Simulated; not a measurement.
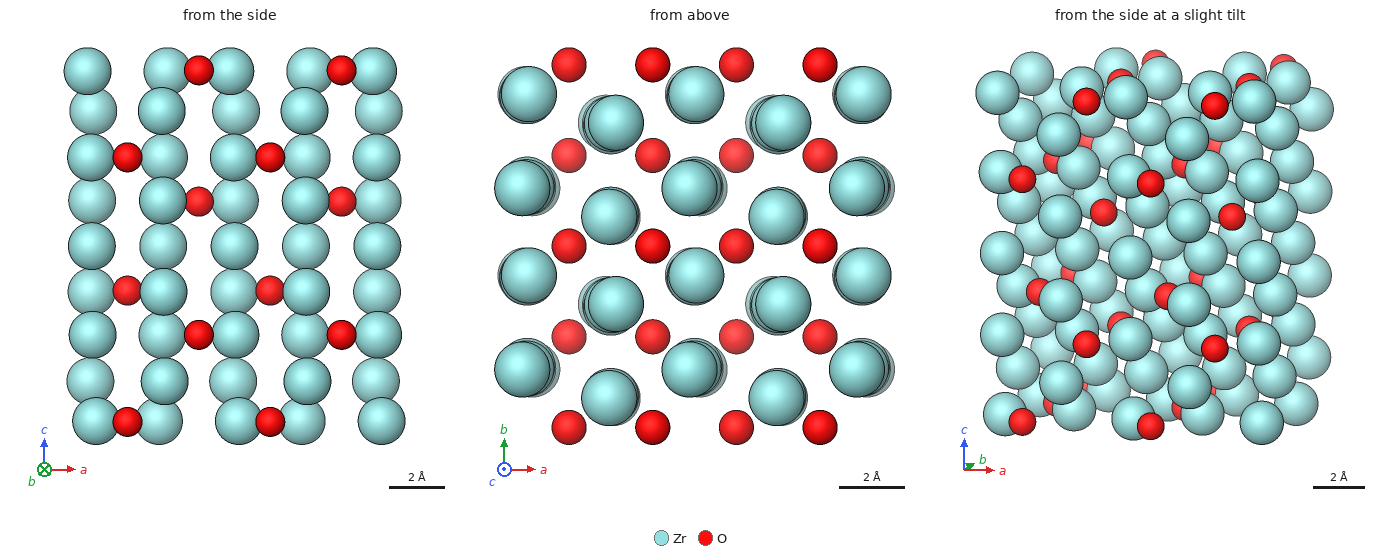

A spheres-only picture of a periodic slab, seen from the side, from above and from the side at a slight tilt. The surface normal points up in side views; the vacuum is left out. 2×2 cells are drawn in the plane, with atoms at the edges repeated.

The cell holds 18 Zr, 6 O. The slab was cut from bulk Zr3O (P6_322).

Question: Name the terminations.

Answer: The top face ends in O and Zr, the bottom face in O and Zr. The two faces are alike.

Question: Estimate the thickness.

Answer: About 13 Å from the lowest to the highest atom.

Question: What is the order of the atomic planes, starting from the top?

Answer: Nine planes: Zr2O / Zr / Zr2O / Zr2O / Zr / Zr2O / Zr2O / Zr / Zr2O.

Question: Name the surface by its Miller indices.

Answer: (1 0 0).

The calculation: unnamed code, DFT PBE, scalar-relativistic, plane waves, PAW, with wavefunction cutoff 420 eV, a 7×6×1 sampling of the Brillouin zone, Gaussian smearing of 0.1 eV, no spin polarisation.

Question: What is the work function on either side?

Answer: 3.01 eV on both faces.

The structure comes from a structure based on an entry of the Crystallography Open Database, from which, or from its relaxed cell, a slab was cut. The atoms were relaxed in a fixed cell with DFT PBE, scalar-relativistic, plane waves, PAW.

The PBE relaxation behind this (24 atoms in its input) took 13 min (wall time) on 2 threads of Intel Xeon 6975P-C (Granite Rapids), with a peak memory of 2.9 GiB. Launch command: `dft run input.yaml --threads 2 --pin off --max-ram 5120MiB --backend cpu --events-out ev --progress --plain --runs-dir out`. The host was shared, so the time is rough. The program was a development build.
